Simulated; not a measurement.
System: Ba₂NH, space group R-3m (No. 166), 4 atoms in the primitive cell; a = 4.026 Å, c = 20.493 Å (hexagonal axes). The share of short-range exact exchange is varied in a hybrid of HSE form (ω = 0.2 Å⁻¹). The program; built-in PAW, no spin polarisation, no spin-orbit coupling, 4×4×4 k mesh, 420 eV cutoff, Fermi-Dirac smearing of 0.05 eV.

At 15 % the direct gaps are 1.89 eV (F), 1.90 eV (L), 2.85 eV (Z) and 4.42 eV (Γ).

**How does each gap move from 5 % to 20 %?**

F rises by 0.53 eV, L rises by 0.51 eV, Z rises by 0.55 eV and Γ rises by 0.62 eV. Straight lines have slopes of +0.35 at F, +0.34 at L, +0.36 at Z and +0.41 at Γ (eV for each 10 % of exact exchange).

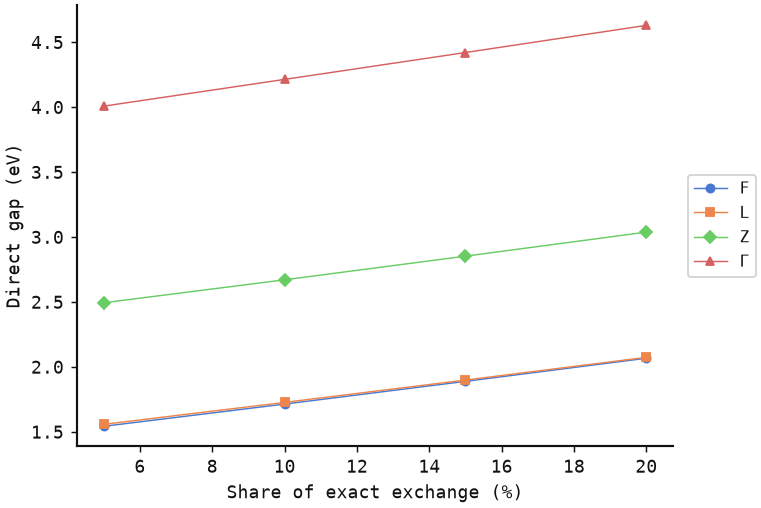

Direct gap at each named k point. In reduced coordinates of the cell that was run, F is (0.5, 0.5, 0), L is (0.5, 0, 0) and Z is (0.5, 0.5, 0.5).

```csv
exact exchange,F (eV),L (eV),Z (eV),Γ (eV)
5 %,1.54,1.56,2.49,4.01
10 %,1.71,1.73,2.67,4.21
15 %,1.89,1.90,2.85,4.42
20 %,2.07,2.07,3.04,4.63
```

The smallest gap over all k points computed is 1.24, 1.42, 1.60 and 1.78 eV in turn; it lies up to 0.30 eV under the lowest value plotted. The k mesh is coarse, so the values aren't converged, least of all with exact exchange. The PAW data sets were made with another functional.

Timing: 4 timed runs behind this (inputs of 4 atoms) needed 71 to 87 s of wall time each, on 2 threads of AMD EPYC 7571. Launch command: `dft run input.yaml --threads 2 --pin off --max-ram 5632MiB --backend cpu --events-out ev --progress --plain --runs-dir out`. The hosts were shared, so the times are rough. The program was a development build.
